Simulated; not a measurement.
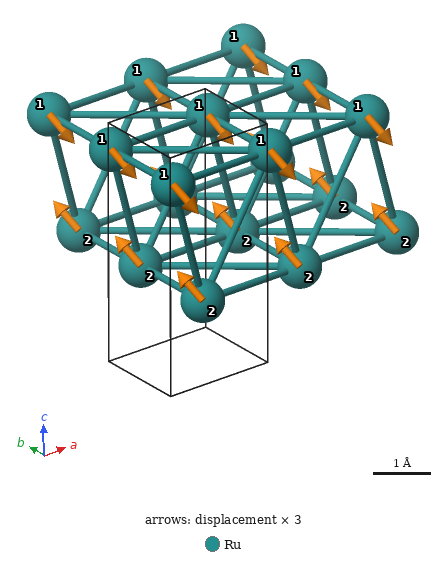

A relaxation of solid Ru (set up in P-1). The starting structure is drawn; orange arrows show the displacements (the part carried along by the change of the cell is left out), 3 times their true length.

Style: ball-and-stick. Shown: the reduced cell, repeated 3 × 3 × 1 with one cell outlined, slightly off an axis. Lengths and directions refer to the drawn axes.

Case: all atoms moved at random, sigma 0.4 Å for each component, cell strained at random, sigma 0.03; relaxed back.

These are results of an electronic-structure code, DFT PBE, scalar-relativistic, plane waves, PAW, not measurements.

Input file:
```yaml
crystal:
  lattice:
    - [2.6571078821, 0.0696395144, -0.0517489593]
    - [-1.2682443524, 2.3977469794, 0.0080678749]
    - [-0.081746801, -0.0324802703, 4.320812267]
  atoms:
    - { symbol: Ru, position: [0.2868879151, 0.5971273387, 0.2119679736] }
    - { symbol: Ru, position: [0.7131120849, 0.4028726613, 0.7880320264] }
basis:
  ecutwfc: 420
kpoints:
  mp_grid: { grid: [12, 12, 8] }
hamiltonian:
  xc: pbe
scf:
  occupations: { method: gaussian, width: 0.15 }
output:
  forces: true
  stress: true
  eigenvalues: true
relax:
  adjacent_minimum: "off"
  f_tol: 0.01
  max_steps: 80
  cell: { stress_tol: 0.1 }
```

Launched with:
```bash
dft run input.yaml --threads 1 --pin off --max-ram 2560MiB --backend cpu --events-out ev --progress --plain --runs-dir out
```

> What happened in the run?

The energy falls by 663 meV per atom in 4 accepted moves (5 points after the start). The largest force component goes from 5.4 to 0.00022 eV/Å. The pressure goes from 23.49 to 0.00 GPa. At 1 point the geometry stayed and the basis and grid were re-selected for the new cell (energy shift of 0.1 meV per atom at most each time). The largest moves relative to the cell, 0.23 Å, are those of Ru1 and Ru2. Ru1 goes along [2 −3 −2]. The drawn cell changes as follows: a 2.659 → 2.720 Å (+2.3 %), b 2.713 → 2.720 Å (+0.3 %), c 4.322 → 4.297 Å (−0.6 %), α 89.7° → 90.0°, β 87.8° → 90.0°, γ 63.6° → 60.0°; the volume changes by −1.3 %. Among the contacts that change: Ru1–Ru2 3.146 → 2.661 Å, Ru1–Ru2 (another image) 2.245 → 2.661 Å, Ru1–Ru2 (another image) 2.370 → 2.661 Å, Ru1–Ru2 (another image) 2.893 → 2.661 Å. The space group (tolerance 0.01 Å) goes from P-1 (No. 2) to P6_3/mmc (No. 194).

Timing: a run of the PBE cell relaxation behind this (2 atoms in its input) took 1.9 min of wall time on one thread of Arm Neoverse V1, with a peak memory of 0.54 GiB. The host was shared with other jobs. The program was a development build.
